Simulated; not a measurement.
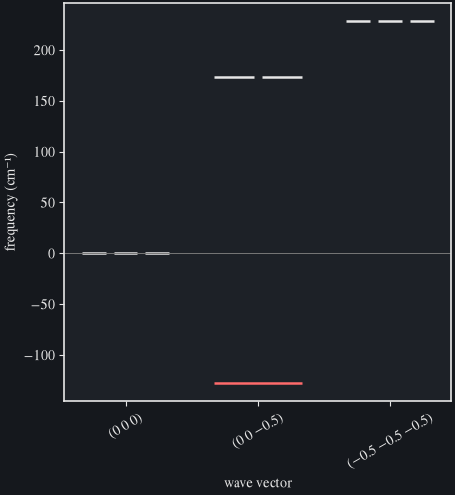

Computed with an electronic-structure code: harmonic phonon frequencies at the irreducible points of a q mesh with atoms at rest in the given cell, q in fractions of the reciprocal cell vectors, no long-range term at q = 0, imaginary frequencies are negative, the first points where there are many; plane waves with PAW datasets. Level: PBE, no spin polarisation.

- wave cutoff: 420 eV
- k mesh: 20×20×20
- occupations: Fermi–Dirac
- smearing width: 0.15 eV
- volume relative to the relaxed cell: 0.98
- phonon method: linear response
- q mesh: 2×2×2

Structure:
```yaml
crystal:
  lattice:
    - [-1.62177, 1.62177, 1.62177]
    - [1.62177, -1.62177, 1.62177]
    - [1.62177, 1.62177, -1.62177]
  atoms:
    - { symbol: Ti, position: [0.00000, 0.00000, 0.00000] }
```

**Figure.** Phonon frequencies at several wave vectors (in fractions of the reciprocal vectors of the given cell) for Ti, space group Im-3m (No. 229). Imaginary frequencies are drawn as negative.

One mode is imaginary at (0 0 −0.5), the softest at 127.7i cm⁻¹, so the structure is dynamically unstable. The highest mode among the wave vectors computed lies at 228.0 cm⁻¹, at (−0.5 −0.5 −0.5).

Keep in mind: metal sensitive to the k mesh; vibrations at or below zero.

Input of the run:
```
crystal:
  lattice:
    - [-1.6217719597, 1.6217719597, 1.6217719597]
    - [1.6217719597, -1.6217719597, 1.6217719597]
    - [1.6217719597, 1.6217719597, -1.6217719597]
  atoms:
    - { symbol: Ti, position: [0.0, 0.0, 0.0] }
basis:
  ecutwfc: 420
kpoints:
  mp_grid: { grid: [20, 20, 20] }
hamiltonian:
  xc: pbe
scf:
  occupations: { method: fermi_dirac, width: 0.15 }
output:
  eigenvalues: true
phonons:
  method: dfpt
  eigenvectors: true
  qmesh: [2, 2, 2]
  temperatures: { t_max: 1000, t_step: 100 }
  qpath:
    path:
      - [[0.0, 0.0, 0.0], [0.5, -0.5, 0.5], [0.0, 0.0, 0.5], [0.0, 0.0, 0.0], [0.25, 0.25, 0.25], [0.5, -0.5, 0.5]]
      - [[0.25, 0.25, 0.25], [0.0, 0.0, 0.5]]
    npoints: 8
```

Run as:
```bash
dft run input.yaml --threads 1 --pin off --max-ram 3072MiB --backend cpu --events-out ev --progress --plain --runs-dir out
```

Cost: the PBE phonon run behind this took 78 s of wall time on one thread of Intel Xeon Platinum 8259CL (Skylake/Cascade Lake), with a peak memory of 1.2 GiB. The host was shared, and the program was a development build.
